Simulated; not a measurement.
TaF$_{3}$: several calculations on one system

## 1. Vibrations

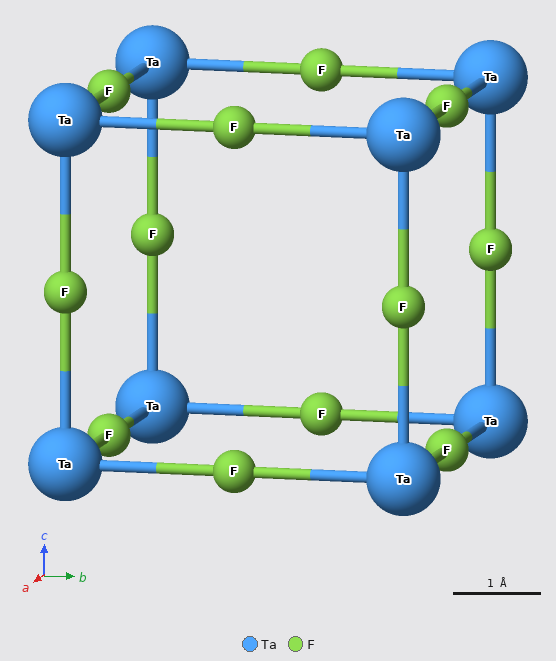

Normal modes of a crystal of TaF$_{3}$ at 0.98 times its rest volume, at the zone centre. A ball-and-stick model of the cell of the calculation, seen slightly off an axis.

Theory: DFT PBEsol, scalar-relativistic, plane waves, PAW. Set-up: plane-wave cutoff 420 eV; k-point mesh 10 × 10 × 10; occupations fermi dirac; smearing width 0.15 eV; no spin polarisation.

The frequencies depend somewhat on the k-mesh and the smearing.

List the optical modes.

Answer. The calculation's cell holds 4 atoms, so there are 9 optical modes, in 3 levels. The optical modes span T₂u + 2T₁u. No level is unstable.

```json
{"level": "1", "symmetry": "T₂u", "frequency (cm⁻¹)": "223", "activity": "silent"}
{"level": "2", "symmetry": "T₁u", "frequency (cm⁻¹)": "255", "activity": "infrared-active"}
{"level": "3", "symmetry": "T₁u", "frequency (cm⁻¹)": "570", "activity": "infrared-active"}
```

The crystal is a metal, so free carriers screen the infrared response.

The modes drawn as arrows (one member of each degenerate set):

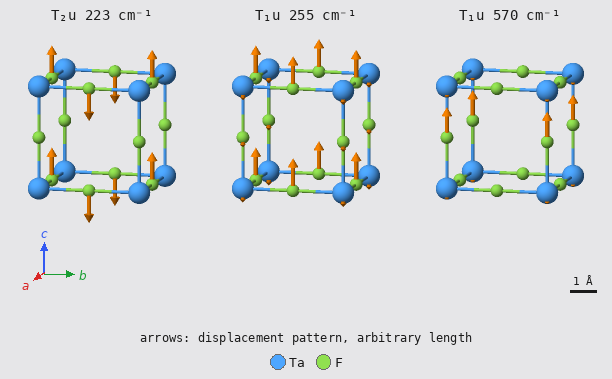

## 2. One mode

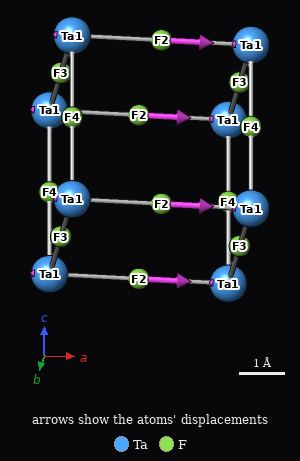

One vibrational mode of a crystal of TaF3 at the zone centre. Displacements are drawn as pink arrows; their common scale and sign are arbitrary. A ball-and-stick model of the cell of the calculation, seen from a free direction.

Theory: DFT PBEsol, scalar-relativistic, plane waves, PAW. Settings: plane-wave cutoff 420 eV; k-point mesh 10 × 10 × 10; occupations fermi dirac; smearing width 0.15 eV; no spin polarisation.

The frequencies depend somewhat on the k-mesh and the smearing.

### Give the symmetry, activity and frequency of this mode.

This is the T₁u mode (triply degenerate; one member of the set is drawn) at 541 cm⁻¹, the highest optical level, infrared-active by symmetry. All motion is along a; of the bonds it mainly stretches F–Ta, some lengthening while others shorten; the kinetic energy is shared as F 91 %, Ta 9 %. The crystal is a metal, so free carriers screen the infrared response.

## 3. Softest mode

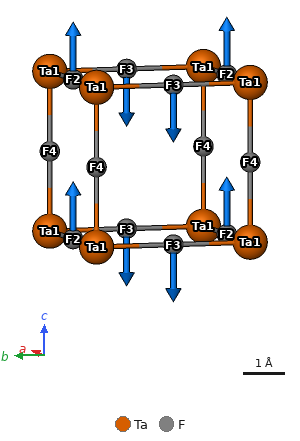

The lowest optical mode of crystalline TaF₃ relaxed at 15 GPa, space group Pm-3m (No. 221), at the zone centre. Displacements are drawn as blue arrows; their common scale and sign are arbitrary. A ball-and-stick model of the cell of the calculation, seen from a free direction.

The calculation used DFT PBEsol, scalar-relativistic, plane waves, PAW. Set-up: plane-wave cutoff 420 eV; k-point mesh 10 × 10 × 10; occupations fermi dirac; smearing width 0.15 eV; target pressure 15 GPa; no spin polarisation.

The frequencies depend somewhat on the k-mesh and the smearing.

Is this crystal at a minimum with respect to the drawn distortion?

Yes: this softest mode has a real frequency, and so have all others here. That speaks for this wave vector alone: the rest of the zone wasn't checked in this run. This is the T₂u mode (triply degenerate; one member of the set is drawn) at 213 cm⁻¹, the lowest optical level, silent by symmetry (neither infrared- nor Raman-active). The Ta atoms stay at rest; all motion is along c; atoms of one kind move against one another, with no net shift of their sublattice; the F–Ta bond lengths don't change to first order, so for these it is a bending, tilting or sliding motion.

Timing: 3 timed runs behind this (PBEsol phonon) took 98 s to 2.2 min of wall time each, on one thread of Arm Neoverse V1 or Arm Neoverse V2. Launch command: `dft run input.yaml --threads 1 --pin off --max-ram 3072MiB --backend cpu --events-out ev --progress --plain --runs-dir out`. The hosts were shared, so the times are rough. The program was a development build.
